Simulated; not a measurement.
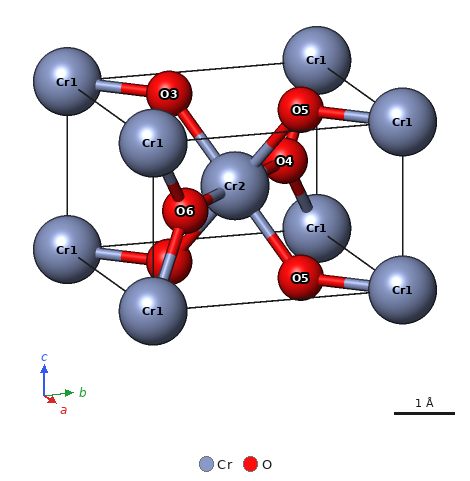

Figure 1. The structure as given in the input (ball-and-stick view of the cell of the calculation, seen slightly off an axis; atoms are numbered from 1 in the order of the input). An atom can appear more than once, as a periodic image. Near neighbours in the periodic cell (some may lie outside the picture): Cr has 6 O at 1.91 Å; O has 3 Cr at 1.91 Å.

# Band-structure calculation of CrO₂

System: CrO₂ (6 atoms in the cell).
Method: DFT PBE, scalar-relativistic, plane waves, PAW, spin-polarised.

The structure derives from an entry of the Crystallography Open Database. Figures and captions count atoms from 1; the log counts them from 0 in places.

**Output**
```
Warning: checkpoint.read: spin seed differs: saved fe6bba7d34a0…, current f85fe02af71b…; the loaded state replaces the seed-built initial guess (but the starting_ns of a DFT+U solve that opens without the state's occupation matrices), so the run may converge into the producing seed's basin, or, where the symmetry group that follows from this deck's starting moments and starting_ns does not hold the saved magnetisation, lose that magnetisation at its first build. Where atoms have moved since the state was saved, this difference can also decide whether moments are moved with them. A self-consistent run of this deck without the state starts from its starting moments and, under a DFT+U term, its starting_ns
scf.n_extra_bands = 15 over 26 filled bands (N_el = 52.0): the run solves 41 bands
Engine: dft, x86_64-unknown-linux-gnu
Pseudopotentials: kind: paw
Pseudopotential: Cr, paw, valence charge 14, recommended cutoff 420 eV (normal), Cr.paw
Pseudopotential: O, paw, valence charge 6, recommended cutoff 420 eV (normal), O.paw
Functional definition: PBE
  parameter kappa = 0.804
  parameter beta = 0.06672455060314922
  exchange = pbe_x(kappa = kappa, mu = beta*pi^2/3)
  correlation = pbe_c(beta = beta)
Crystal: 6 atoms, lattice volume = 57.696 Å³
Basis set: ecut = 420 eV, 1145 PW (Γ), exchange–correlation on 60×60×40 points (8 copies of the dense FFT grid, shifted against one another)
Bands: 41, of which v1, the nominal top of the filled ones, is band 26 counted from 1 (25 counted from 0)
Symmetry: 16 space group operations
Space group: P42/mnm (ITA 136), of the structure as read, at distance tolerance 3.9e-5 Å
Magnetic group: BNS 136.495 (UNI 1155), of the structure as read, at distance tolerance 3.9e-5 Å
k-points: 105 of 768
Non-local potential: Cr, projectors of the file, l = 0: 3, l = 1: 2, l = 2: 3, l = 3: 1
Non-local potential: O, projectors of the file, l = 0: 2, l = 1: 2, l = 2: 1
PAW form: soft (Blöchl's): semilocal exchange-correlation on the pseudo side does not see the compensation charge
PAW one-centre angular grid: Cr, 590 points (default); XC on 64 Gauss nodes
PAW one-centre angular grid: O, 110 points (default); XC on 64 Gauss nodes
Initial density: read from a saved state, or passed on in memory by an earlier SCF of this step, an earlier step, the calling program or the single point that the run made first
Starting moments: Σ|m| = 3.84 μB on 2 of 6 sites; this step starts from the density that it was given
Initial wavefunctions: pseudopotential atomic-orbital guess
Functional: x = pbe(κ = 0.804, μ = 0.2195149727645171), c = pbe(β = 0.06672455060314922)
iter 1 solved again at ethr=8.31e-8 eV; its pass at ethr=3.10e-3 eV (dr2=4.32e-5 eV) is discarded
SCF iter   1: F=—  HF=-9026.799925 eV  |F-HF|=—  |Δ(HF+E_count)|=         —  Δρ=5.84e-7 (↑3.19e-7 ↓5.84e-7)  dr2=3.78e-10  dr2_m=1.56e-11  M=4.000 μB ∫|m|=4.651 μB  β_m=0.30  ethr=8.31e-8  ⟨swp⟩=3.0  Hψ=51566  notcnv=0
eigensolver tolerance schedule: the retry pair's looser diagonalisation over-reported the residual by 114464.18 of it (diagonalisation noise at an unbounded share of the residual, at the tolerance the schedule requests for it); recorded, not acted on — ethr = c·dr2/N_el stays at c = 1.0e-1
preconditioner: auto → Kerker (q_TF=auto, 2.681 Å⁻¹)  [metal: Δε(μ)=0.007 eV  Ē_g=14.723 eV  σ=0.100 eV  W_gap=0.04  n_scr=18 (ndim 8)  ℏωp=29.3 eV  f_vac=0.020  D(μ)=1.31/eV (n_scr^D=8)]
spin=Collinear: Kerker preconditioning applied to the charge; magnetization (m = ρ↑ − ρ↓) channel mixes plain (no charge-response kernel on spin).
SCF iter   2: F=-9026.799925 eV  HF=-9026.799925 eV  |F-HF|=2.11e-10  |Δ(HF+E_count)|=   3.18e-8  Δρ=3.41e-7 (↑3.41e-7 ↓3.21e-7)  dr2=2.22e-10  dr2_m=4.19e-13  M=4.000 μB ∫|m|=4.651 μB  ethr=1.00e-12  ⟨swp⟩=10.0  Hψ=44620  notcnv=0
SCF 1 converged in 2 iterations: F = -9026.799925 eV  dr2 = 2.22e-10
  greatest PAW one-centre occupation: 1.000 electrons in one spin orbital (limit 2), on the Cr atom at site 1 (counted from 0), in its partial waves of l = 0
NSCF: frozen V_eff on 129 k-points
NSCF: frozen V_eff on 280 k-points
SCF converged after 2 iterations
Magnetization: 4.0000 μB (28.0000 up, 24.0000 down)
Absolute magnetization: 4.6516 μB (∫|ρ↑−ρ↓|, with the PAW one-centre terms)
Spin contamination: 0.1170 ħ² per cell (⟨S²⟩ above its minimum at these occupations)
Per-site moments (μB) at R_I (Å): [(1.748990855228927, 0.7871175245054751), (1.748990855228927, 0.7871175245054752), (-0.06818947744913778, 0.7871175245054753), (-0.06818947744913788, 0.7871175245054752), (-0.06818947744913786, 0.7871175245054751), (-0.06818947744913782, 0.7871175245054752)]
Free energy (F): -9026.799925 eV
Harris-Foulkes:  -9026.799925 eV  (|F-HF|=2.11e-10)
Internal energy: -9026.793393 eV  (E = F + TS)
E sigma→0 (E₀):  -9026.796659 eV
Entropy (-TS):   -0.006532 eV (-1.089 meV/atom)
Fermi energy:    10.561301 eV
--- Per-component energies (eV) ---
  E_band       = -513.387548
  E_kinetic    = 1375.975038
  E_local      = -4447.338689  (includes V_loc(G=0)·N_el)
  E_nonlocal   = 345.571444
  E_hartree    = 1775.860692
  E_xc         = -571.522313
  E_vxc        = -729.025391  (∫ρ·V_xc dr)
  E_paw        = -3016.653737  (= ΣΔE_a)
  E_vpaw       = -610.302746  (= ΣTr[D̂ρ^β])
  E_aug_tail   = 0.010987  (compensation charges beyond the density's cutoff)
  E_ewald      = -4488.696814
  E_smearing   = -0.006532  (= −TS)
  E_closure    = 0.000000  (closes the sum)
  Σ components = -9026.799925   (vs F -9026.799925, Δ=0.00e0)
--- Forces (eV/Å), atoms counted from 1 ---
  atom   1  Cr     0.00000000     0.00000000     0.00000000
  atom   2  Cr    -0.00000000     0.00000000     0.00000000
  atom   3  O     -0.00003391    -0.00003391     0.00000000
  atom   4  O      0.00003391    -0.00003391     0.00000000
  atom   5  O      0.00003391     0.00003391     0.00000000
  atom   6  O     -0.00003391     0.00003391     0.00000000
  max |Σ_I F_I| component: 3.47e-18 eV/Å
--- Stress (GPa, compression-positive) ---
        0.011417       0.000000       0.000000
        0.000000       0.011417       0.000000
        0.000000       0.000000       0.004420
  P = ⅓ Tr σ = 0.0091 GPa (0.091 kbar)
--- Band table (eV; the first three rows and the last of 210) ---
  k-point 0 ↑: bands = ["-62.8911", "-62.8860", "-34.2818", "-34.2818", "-34.1634", "-34.1634", "-34.0964", "-34.0824", "-9.1540", "-7.4909", "-7.0380", "-7.0380", "2.9904", "3.6571", "4.1918", "5.2666", "5.2666", "6.7213", "6.7213", "7.1584", "8.8909", "8.9880", "9.2538", "9.3491", "9.3491", "9.4394", "9.4394", "9.4562", "9.9977", "11.6605", "11.7528", "14.3576", "14.3576", "15.1983", "17.9412", "21.3503", "21.3503", "24.3132", "25.0309", "25.8634", "27.9920"]
  k-point 1 ↑: bands = ["-62.8901", "-62.8852", "-34.2807", "-34.2807", "-34.1619", "-34.1619", "-34.1069", "-34.0935", "-9.0876", "-7.4677", "-7.0542", "-7.0542", "3.0846", "3.7222", "4.2719", "5.1845", "5.1845", "6.8685", "6.8685", "6.8929", "8.2809", "8.8204", "8.8204", "9.2892", "9.4279", "9.5225", "9.8835", "9.9312", "9.9312", "11.7134", "11.7779", "14.2250", "14.2250", "15.0956", "18.1642", "21.6366", "21.6366", "24.3867", "25.0316", "25.9473", "27.8857"]
  k-point 2 ↑: bands = ["-62.8875", "-62.8831", "-34.2776", "-34.2776", "-34.1578", "-34.1578", "-34.1356", "-34.1237", "-8.8974", "-7.4106", "-7.0988", "-7.0988", "3.3530", "3.9020", "4.5095", "5.0459", "5.0459", "6.2926", "7.1839", "7.1839", "7.5051", "8.2292", "8.2292", "9.3352", "9.6118", "9.6197", "9.7560", "10.4076", "10.4076", "11.5966", "12.0580", "13.9321", "13.9321", "14.7833", "18.7827", "22.3765", "22.3765", "24.5151", "25.0403", "26.1877", "27.6389"]
  k-point 104 ↓: bands = ["-60.6097", "-60.6097", "-32.2523", "-32.2523", "-31.8955", "-31.8955", "-31.8903", "-31.8903", "-7.5251", "-7.5251", "-7.4922", "-7.4922", "4.3626", "4.3626", "4.5184", "4.5184", "5.8794", "5.8794", "6.6820", "6.6820", "8.2057", "8.2057", "8.8922", "8.8922", "11.8754", "11.8754", "12.5692", "12.5692", "12.7712", "12.7712", "14.4892", "14.4892", "14.6428", "14.6428", "21.9998", "21.9998", "24.3981", "24.3981", "25.2391", "25.2391", "27.0204"]
--- Löwdin populations: 6 sites ---
  site symbol       q [e]    m [muB]
     0     Cr     12.6983     2.1173
     1     Cr     12.6983     2.1173
     2      O      6.5948    -0.0771
     3      O      6.5948    -0.0771
     4      O      6.5948    -0.0771
     5      O      6.5948    -0.0771
  spilling = 0.004309 (of n_electrons = 52.000000)
--- Bader charges: 6 sites ---
  site symbol  charge [e]  shift [e]    m [muB]
     0     Cr      1.9835     0.0038     2.0484
     1     Cr      1.9835     0.0038     2.0484
     2      O     -0.9918     0.0019    -0.0242
     3      O     -0.9918     0.0019    -0.0242
     4      O     -0.9918     0.0019    -0.0242
     5      O     -0.9918     0.0019    -0.0242
  estimated error of the sums over rays = 2.9e-4 e
```

**File bader_charges.tsv**
```
# site	symbol	x_ang	y_ang	z_ang	partial_charge_e	electrons	volume_ang3	relative_density_drop	shared_charge_e	partial_wave_shift_e	spin_moment_mub
# quadrature_error_electrons = 2.9e-4
0	Cr	0.0000	0.0000	0.0000	1.98353	22.01647	7.04	-	1.98353	0.00382	2.04841
1	Cr	2.2222	2.2222	1.4605	1.98354	22.01646	7.04	-	1.98354	0.00382	2.04840
2	O	1.3493	1.3493	0.0000	-0.99177	8.99177	10.90	-	-0.99177	0.00191	-0.02420
3	O	0.8729	3.5714	1.4605	-0.99177	8.99177	10.90	-	-0.99177	0.00191	-0.02420
4	O	3.0951	3.0951	0.0000	-0.99177	8.99177	10.90	-	-0.99177	0.00191	-0.02420
5	O	3.5714	0.8729	1.4605	-0.99176	8.99176	10.90	-	-0.99176	0.00191	-0.02420
```

**File populations.tsv**
```
# site	symbol	l	j	q_up	q_dn
# orbitals = lowdin
# n_electrons = 52.000000
# spilling = 0.004309
0	Cr	0_3S	-	0.995321	0.995361
0	Cr	0_4S	-	0.203442	0.178721
0	Cr	1_3P	-	2.994275	2.994574
0	Cr	2_3D	-	3.214754	1.121834
1	Cr	0_3S	-	0.995321	0.995361
1	Cr	0_4S	-	0.203442	0.178721
1	Cr	1_3P	-	2.994275	2.994574
1	Cr	2_3D	-	3.214754	1.121834
2	O	0_2S	-	0.882273	0.881173
2	O	1_2P	-	2.376594	2.454800
3	O	0_2S	-	0.882273	0.881173
3	O	1_2P	-	2.376594	2.454800
4	O	0_2S	-	0.882273	0.881173
4	O	1_2P	-	2.376594	2.454800
5	O	0_2S	-	0.882273	0.881173
5	O	1_2P	-	2.376594	2.454800
```

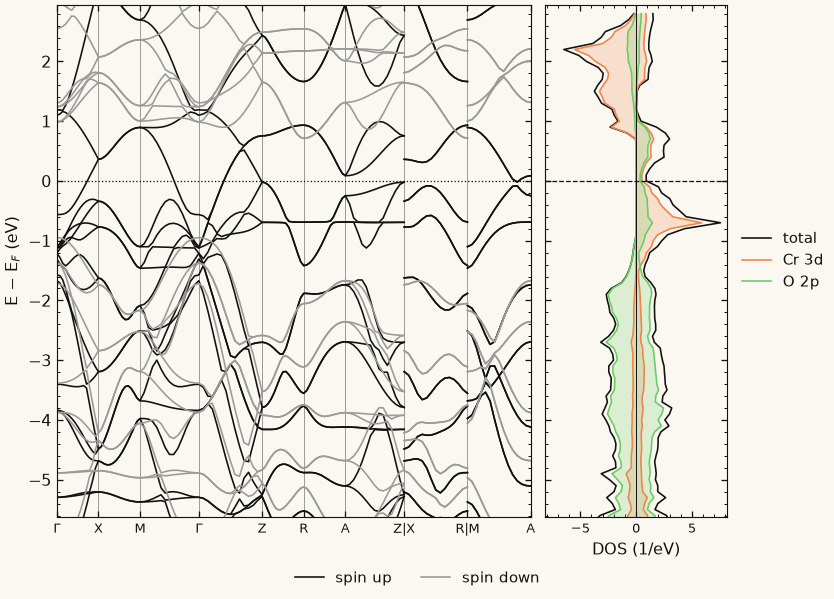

Figure 2. Band structure along Γ–X–M–Γ–Z–R–A–Z|X–R|M–A and density of states (projected on Löwdin-orthogonalised atomic shells), with energies from the Fermi level. One spin channel is metallic and the other has a gap: a half-metal.

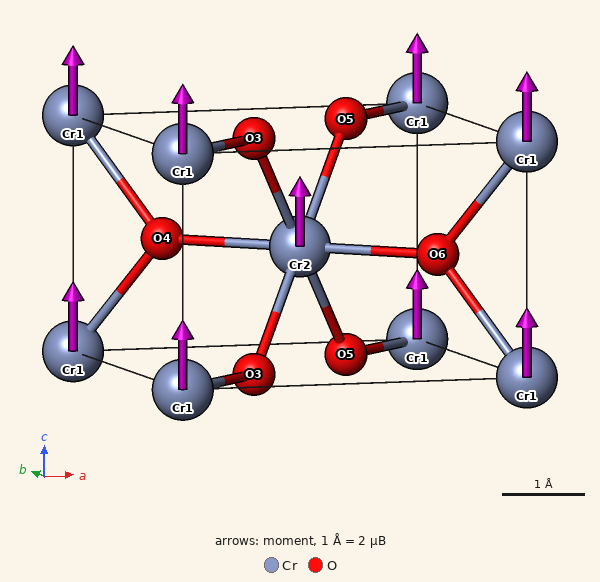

Figure 3. Magnetic moments of the sites as pink arrows (ball-and-stick view of the cell of the calculation, seen slightly off an axis; atoms are numbered from 1 in the order of the input); small moments hardly show. The run is collinear, so the axis drawn is arbitrary. Site moments: Cr1, Cr2 (1.75 μB); all 4 O atoms (−0.07 μB). They are counted near the atoms and needn't add up to the moment of the cell.

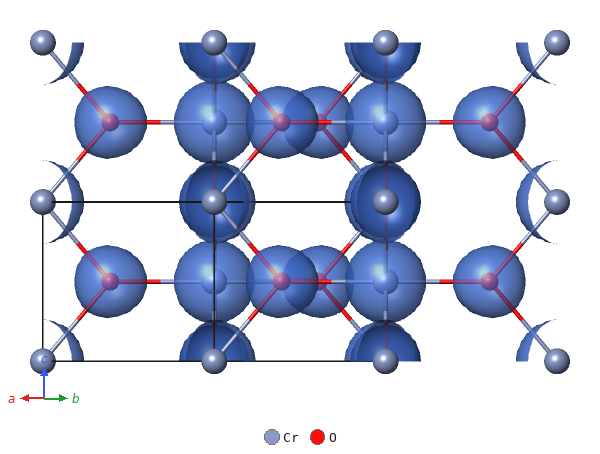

Figure 4. Isosurface of the valence electron density at 1.5 e/Å³ (blue), seen along [110]. Sticks mark near contacts. The outline is the cell set on symmetry axes. At this value the density breaks into separate islands; it holds about 65 % of the electrons treated as valence (semicore included). It is pinched off along the Cr–O (1.91 Å) contacts. On the grid the lowest density along these lines, outside the cores, is 0.75 e/Å³ (Cr–O, 1.91 Å). The plotted fields are those of the smooth pseudo-waves, so they aren't physical inside the PAW spheres.

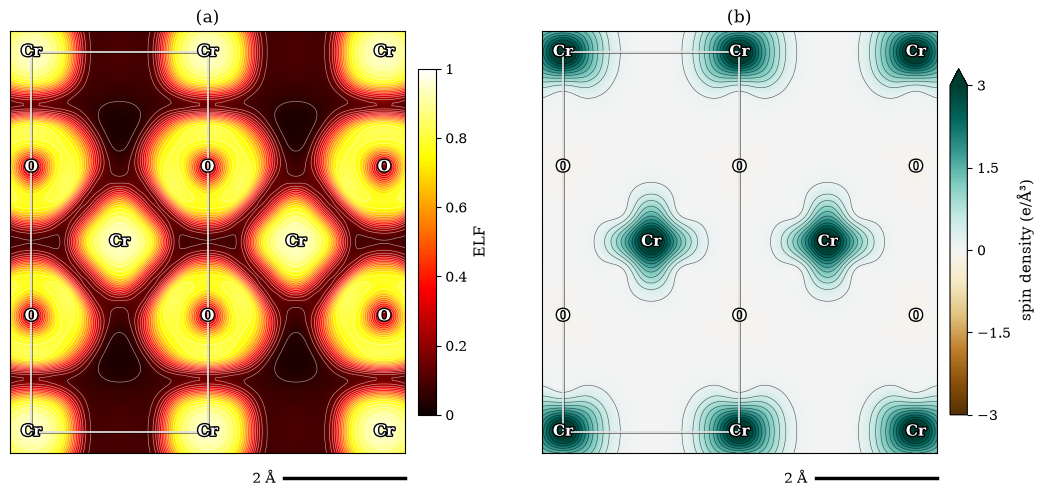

Figure 5. (a) electron localisation function; (b) spin density on the (11̄0) plane of the conventional cell. Cr–O (1.91 Å): the ELF is about 0.20 at the midpoint; a polar contact without a shared pair, in a metal. The strong features right at Cr lie inside the PAW spheres (semicore, d or f shells) and say nothing about bonding. The cell of the calculation (6 atoms) carries 4.0 μB net.

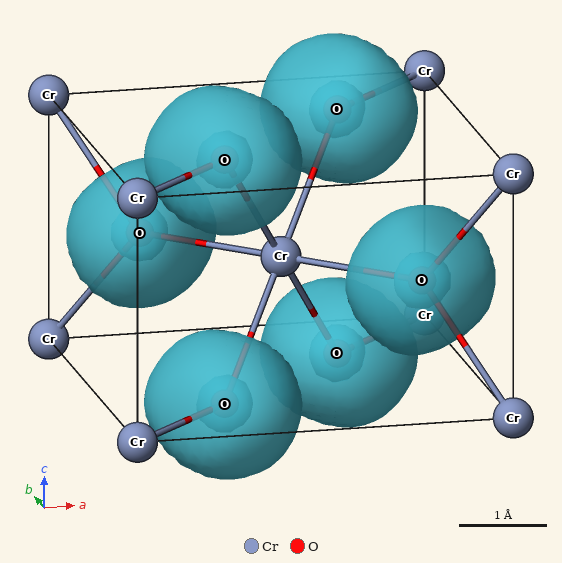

Figure 6. Isosurface of the ELF at 0.65 (cyan), seen slightly off an axis. Only the valence region is drawn (cores and ρ < 0.01 e/Å³ removed). Sticks mark near contacts. The outline is the cell set on symmetry axes. Values along some short contacts: Cr–O (1.91 Å): the ELF is about 0.20 at the midpoint (a polar contact without a shared pair, in a metal).

This output came from the following input.

**The input**
```yaml
crystal:
  lattice:
    - [4.4443458185, 0.0, 0.0]
    - [0.0, 4.4443458185, 0.0]
    - [0.0, 0.0, 2.920994365]
  atoms:
    - { symbol: Cr, position: [0.0, 0.0, 0.0], spin: 1.92 }
    - { symbol: Cr, position: [0.5, 0.5, 0.5], spin: 1.92 }
    - { symbol: O, position: [0.303593722, 0.303593722, 0.0] }
    - { symbol: O, position: [0.196406278, 0.803593722, 0.5] }
    - { symbol: O, position: [0.696406278, 0.696406278, 0.0] }
    - { symbol: O, position: [0.803593722, 0.196406278, 0.5] }
basis:
  ecutwfc: 420
kpoints:
  mp_grid: { grid: [8, 8, 12] }
  band_path:
    path:
      - [[0.0, 0.0, 0.0], [0.0, 0.5, 0.0], [0.5, 0.5, 0.0], [0.0, 0.0, 0.0], [0.0, 0.0, 0.5], [0.0, 0.5, 0.5], [0.5, 0.5, 0.5], [0.0, 0.0, 0.5]]
      - [[0.0, 0.5, 0.0], [0.0, 0.5, 0.5]]
      - [[0.5, 0.5, 0.0], [0.5, 0.5, 0.5]]
    npoints: 14
hamiltonian:
  xc: pbe
scf:
  occupations: { method: gaussian, width: 0.1 }
  n_extra_bands: 15
output:
  forces: true
  stress: true
  eigenvalues: true
  populations: true
  dos: { projected: true, de: 0.02, nscf_kmesh: { grid: [12, 12, 18] } }
  bader: true
  write_density: true
  write_potential: true
  elf: true
  volumetric_format: npy
magnetization:
  spin_polarized: true
checkpoint:
  read: start.run
  write: ck
  compress: false
  write_wavefunctions: false
  write_every: 100000
```

Launched with:
```bash
dft run input.yaml --threads 2 --pin off --max-ram 5120MiB --backend cpu --events-out ev --progress --plain --runs-dir out
```

**Results in brief**

```csv
quantity,value
outcome,converged
space group (tolerance 0.01 Å),P4₂/mnm (136)
electrons treated,52
free energy,−9026.7999 eV
Fermi energy,10.561 eV
gap on the k-point mesh,none (metallic)
net moment of the cell,4.00 μB
integrated absolute moment,4.65 μB
pressure,0.01 GPa
largest force (length of the vector),under 0.001 eV/Å
hardware,"2 threads of Intel Xeon @ 2.50GHz (Skylake/Cascade Lake), 32 GiB of memory available, shared host"
wall time,1.7 min (CPU time 3.2 min)
peak memory,0.81 GiB
```

**Notes**

The program warns: no lower state was ruled out.
